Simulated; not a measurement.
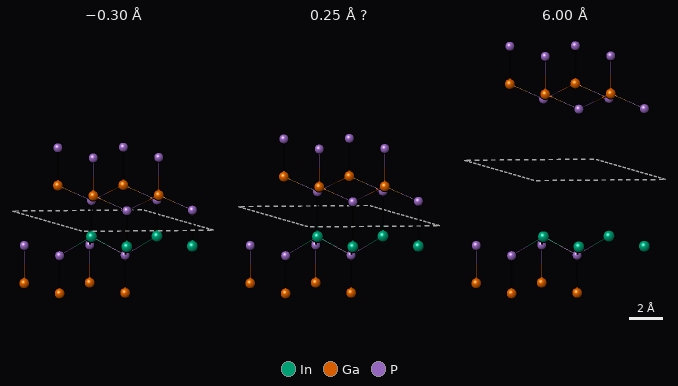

Solid InGaP2 (R3m): the crystal is pulled apart rigidly along the normal of the (0 0 −1) plane of the conventional cell, at a cut between a plane of In below and one of P above, 2.54 Å apart. One cut stands in each cell, which starts 19.7 Å high; nothing is relaxed, and the dashed outline marks the cut. Style: ball-and-stick. Shown: the layers on both sides of the cut, from the side, nearly along the cut plane.

Level of theory: DFT PBEsol, scalar-relativistic, plane waves, PAW. Settings: plane-wave cutoff 420 eV; k-point mesh 8 × 8 × 2; occupations gaussian; smearing width 0.05 eV; no spin polarisation. Energies (free energies at the smearing named) are counted from the relaxed crystal.

```tsv
opening (Å)	ΔE per area (J/m²)
−0.30	0.540
−0.15	0.109
0.00	0.000
0.25	?
0.50	0.561
0.75	0.976
1.00	1.365
1.50	1.988
2.00	2.396
3.00	2.766
4.50	2.867
6.00	2.884
```

Estimate the missing energy from the other rows, and compare with the calculation.

A straight line between the two neighbours gives 0.281 J/m². A cubic through the four nearest rows (−0.15, 0.00, 0.50, 0.75) gives, with Lagrange weights, (−0.3561)(0.109) + (0.8889)(0.000) + (0.6154)(0.561) + (−0.1481)(0.976) = 0.162 J/m². The calculation gives 0.186 J/m², so the cubic is 0.024 J/m² too low and the straight line 0.095 J/m² too high, as the curve bends upwards here.

The whole profile:

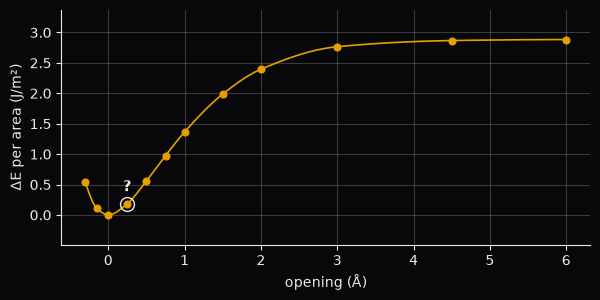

Timing: 12 of the runs behind this (PBEsol single point; inputs of 12 atoms) took 19 to 46 s of wall time each (median 24 s), on 2 threads of Arm Neoverse V1. Launch command: `dft run input.yaml --threads 2 --pin off --max-ram 5120MiB --backend cpu --events-out ev --progress --plain --runs-dir out`. The hosts were shared with other jobs. The program was a development build.
